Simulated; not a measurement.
# ZnSe (interface cell): what the fields show

```yaml
crystal:
  lattice:
    - [4.05302, 0.00000, 0.00000]
    - [-2.02651, 3.51002, 0.00000]
    - [0.00000, 0.00000, 39.74336]
  atoms:
    - { symbol: Se, position: [0.66667, 0.33333, 0.05223] }
    - { symbol: Zn, position: [0.33333, 0.66667, 0.03127] }
    - { symbol: Zn, position: [0.66667, 0.33333, 0.11468] }
    - { symbol: Se, position: [0.00000, 0.00000, 0.13551] }
    - { symbol: Zn, position: [0.00000, 0.00000, 0.19797] }
    - { symbol: Se, position: [0.66667, 0.33333, 0.30208] }
    - { symbol: Se, position: [0.33333, 0.66667, 0.21880] }
    - { symbol: Zn, position: [0.33333, 0.66667, 0.28126] }
    - { symbol: Zn, position: [0.66667, 0.33333, 0.36454] }
    - { symbol: Se, position: [0.00000, 0.00000, 0.38535] }
    - { symbol: Zn, position: [0.00000, 0.00000, 0.44779] }
    - { symbol: Se, position: [0.33333, 0.66667, 0.46865] }
    - { symbol: Zn, position: [0.66667, 0.33333, 0.94778] }
    - { symbol: Se, position: [0.33333, 0.66667, 0.96864] }
    - { symbol: Se, position: [0.66667, 0.33333, 0.88534] }
    - { symbol: Zn, position: [0.00000, 0.00000, 0.86451] }
    - { symbol: Se, position: [0.00000, 0.00000, 0.80205] }
    - { symbol: Zn, position: [0.66667, 0.33333, 0.69794] }
    - { symbol: Zn, position: [0.33333, 0.66667, 0.78123] }
    - { symbol: Se, position: [0.33333, 0.66667, 0.71877] }
    - { symbol: Se, position: [0.66667, 0.33333, 0.63549] }
    - { symbol: Zn, position: [0.00000, 0.00000, 0.61467] }
    - { symbol: Se, position: [0.00000, 0.00000, 0.55223] }
    - { symbol: Zn, position: [0.33333, 0.66667, 0.53121] }
```

These are results of an electronic-structure code, DFT PBE, scalar-relativistic, plane waves, PAW, not measurements.

In a PAW calculation such maps are meaningful between the atoms, not at the nuclei.

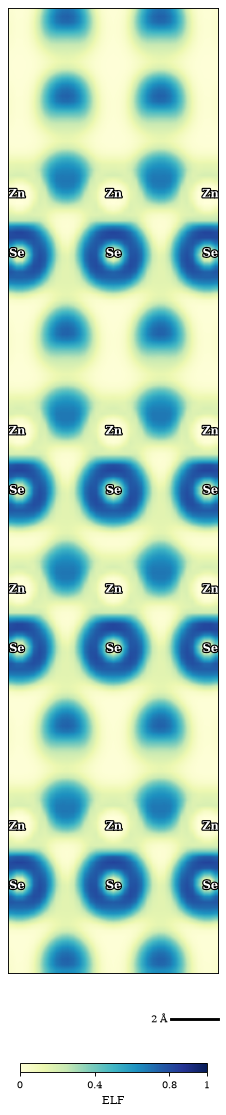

Figure 1. ELF on the (010) plane of the calculation cell.

Q: Read the bonding off the picture.

A:
- The section cuts through Se and Zn sites.
- Zn–Se (2.48 Å): the ELF is about 0.60 at the midpoint.

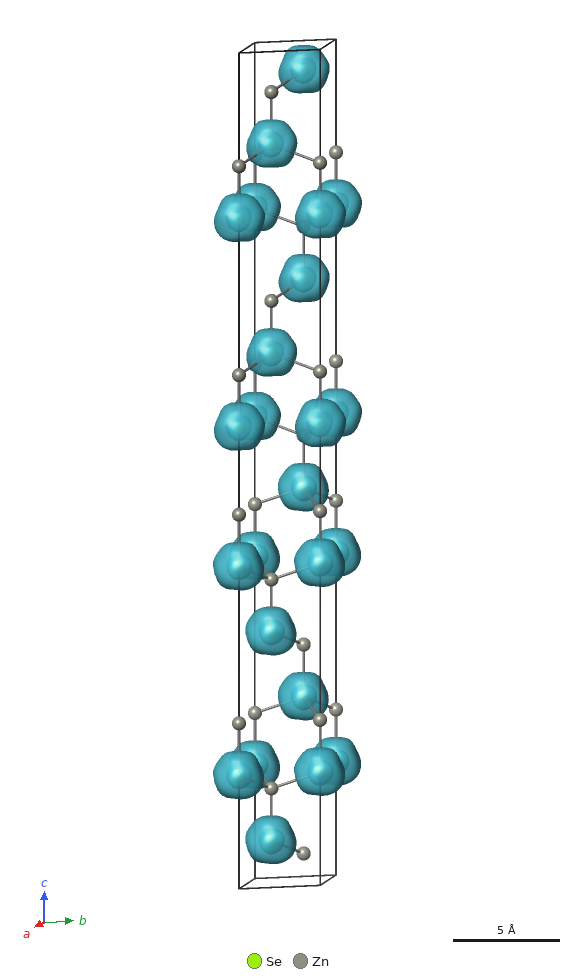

Figure 2. Isosurface of the electron localisation function at 0.7 (cyan), seen slightly off an axis. Only the valence region is drawn (cores and ρ < 0.01 e/Å³ removed). Sticks mark near contacts.

Q: What do the ELF domains correspond to?

A: The ELF exceeds this value in twelve regions wrapped around Se (the valence shell of each), counted in one cell of 24 atoms. Regions shared between cells count once.

Q: Does the calculation give a band gap?

A: It is gapped, with a Kohn–Sham gap of 1.2 eV on the k-point mesh (the band edges may lie off the mesh, which would make the gap smaller).

A run of the PBE cell relaxation behind this (24 atoms in its input) took 7.1 min of wall time on 2 threads of Intel Xeon Platinum 8259CL (Skylake/Cascade Lake), with a peak memory of 2.5 GiB. The command was `dft run input.yaml --threads 2 --pin off --max-ram 5120MiB --backend cpu --events-out ev --progress --plain --runs-dir out`. The host was shared, so the time is rough. The program was a development build.
